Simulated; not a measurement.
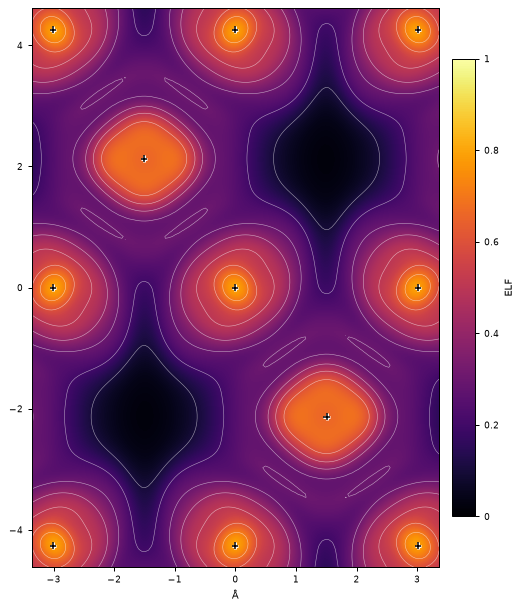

The ELF on a plane through atoms (crosses mark nuclei in the plane).

The calculation used DFT r2SCAN, scalar-relativistic, plane waves, PAW.

Candidates:
A. Li2Ca, a = 8.81 Å, b = 8.81 Å, c = 8.81 Å, α = 90.00°, β = 90.00°, γ = 90.00°. Space group Fd-3m.
B. Ti, a = 3.28 Å, b = 3.28 Å, c = 9.85 Å, α = 90.00°, β = 90.00°, γ = 90.00°. Space group Im-3m; computed pressure about −3 GPa in this cell; computed without spin polarisation.
C. Hg4Pt, a = 6.02 Å, b = 6.02 Å, c = 6.02 Å, α = 90.00°, β = 90.00°, γ = 90.00°. Space group Im-3m; changed on purpose from its base cell (volume × 0.88); computed pressure about 14 GPa in this cell.

> Which system is this?

Candidate C: Hg4Pt on the (110) plane of the conventional cell, which holds Hg and Pt. Hg–Pt (2.61 Å): the ELF is about 0.30 at the midpoint (no localised pair shows between them).

Wall time of the runs: r2SCAN single point (2 runs, 5 to 6 atoms), 28 to 32 s each on 1 to 2 threads; r2SCAN cell relaxation (6 atoms), 68 s on one thread. They ran on Arm Neoverse V1 or Arm Neoverse V2. Each time covers all that its run computed. The hosts were shared, and the program was a development build.
